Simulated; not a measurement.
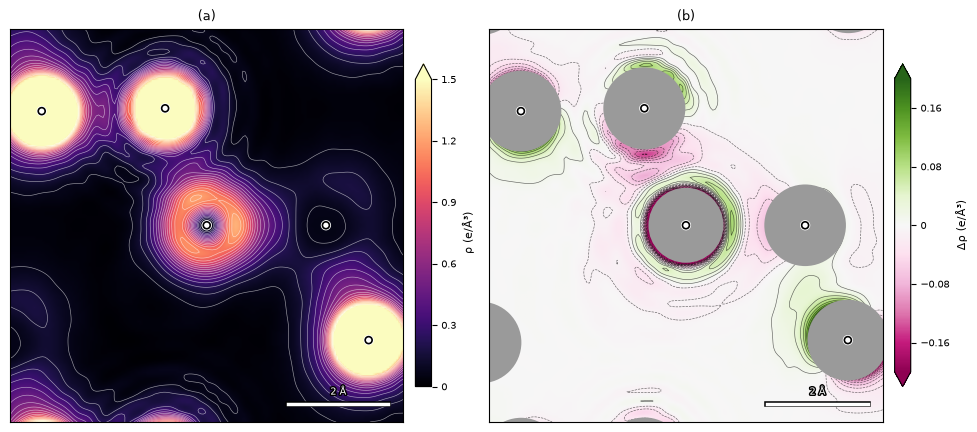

A point defect in AlGaAs2, in a 64-site supercell (relaxed): (a) valence pseudo-density and (b) its difference from the perfect crystal, on a plane through the defect site (centre) and two of its neighbours; periodic copies of the defect may show near the edges. Circles mark nuclei; grey discs cover the cores in (b).

Host space group R3m; k mesh 2×1×1, Gaussian smearing of 0.05 eV; spin-polarised. The host cell comes from a database of computed structures, not from a measurement. Periodic copies of the defect are only 8.0 Å apart, so its states may overlap. The defect started at one place with small seeded moments; other sites and spin states weren't tried.

The calculation used DFT PBE, scalar-relativistic, plane waves, PAW.

### Which defect is it: an arsenic vacancy, S on an arsenic site or interstitial H?

S on an arsenic site: the site holds an atom whose density differs from that of its host twins. Counted by group (filled d shells left out), the cell holds 1 valence electron more than the perfect one, and no moment. The electron count is odd, yet no moment remains: both spins share partly filled bands (by smearing, or filled at some k-points only), which isn't shown to be the ground state.

Time and hardware: 3 timed runs behind this (inputs of 64 atoms) needed 36 s to 6 min of wall time each, on 8 threads of Intel Xeon at 2.5 GHz (Skylake/Cascade Lake). Launch command: `dft run input.yaml --threads 8 --pin off --max-ram 16384MiB --backend cpu --events-out ev --progress --plain --runs-dir out`. The machines were shared, so the times are rough. The program was a development build.
